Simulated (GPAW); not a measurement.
System: MgO₂, space group Pa-3, 12 atoms in the cell.

Space group Pa-3 (No. 205). a = 4.829 Å, b = 4.829 Å, c = 4.829 Å, α = 90.00°, β = 90.00°, γ = 90.00°
```
atom  site  symmetry       x       y       z
  Mg    4a      .-3.  0.0000  0.0000  0.0000
   O    8c       .3.  0.5894  0.9106  0.0894
```

Computed with GPAW 26.7.0: r2SCAN, GPAW PAW data sets (gpaw-data 1.2.1), no spin polarisation, no spin-orbit coupling, 5×5×5 k mesh, 800 eV cutoff.

Predict the main features of the band structure and density of states. The path is Γ–X–M–Γ–R–X|M–R.

The material is gapped. The gap along this path is 4.65 eV and indirect, from the valence-band top at Γ to the conduction-band bottom between Γ and R; the smallest direct gap is 4.78 eV, between Γ and X. At X the lowest conduction band lies only 0.08 eV higher. Two bands meet at the valence-band top at Γ: it is doubly degenerate (spin aside). The top valence band spans 0.6 eV and the lowest conduction band 0.7 eV. The direct gaps are 5.80 eV at R, 5.31 eV at Γ and 4.85 eV at X.

The PAW data sets were made with another functional. LDA, GGA and most meta-GGA functionals understate gaps. The cell is a database's computed one.

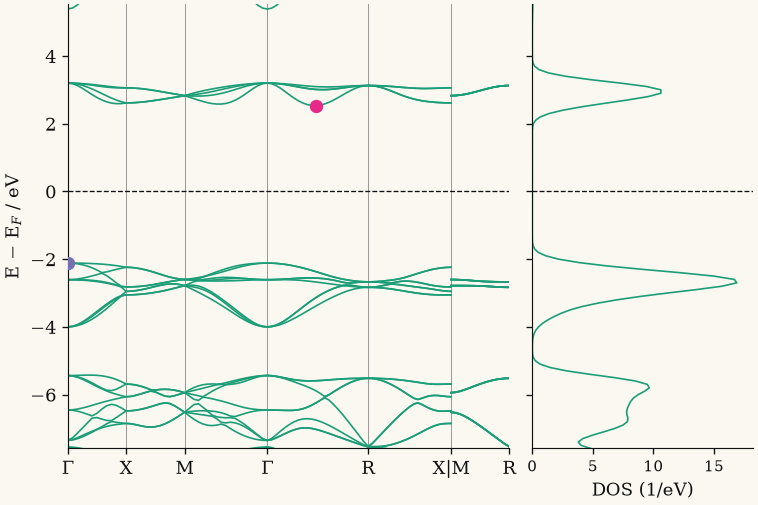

Band structure and density of states. Energies are counted from the Fermi level. The DOS curve is built from the levels of the k mesh with Gaussians 0.55 eV wide, which also blur the band edges; ripples of that width can come from the mesh.

The r2SCAN band structure behind this (12 atoms in its input) took 23 min of wall time on one thread of Intel Xeon Platinum 8259CL (Skylake/Cascade Lake). The host was shared, so the time is rough.
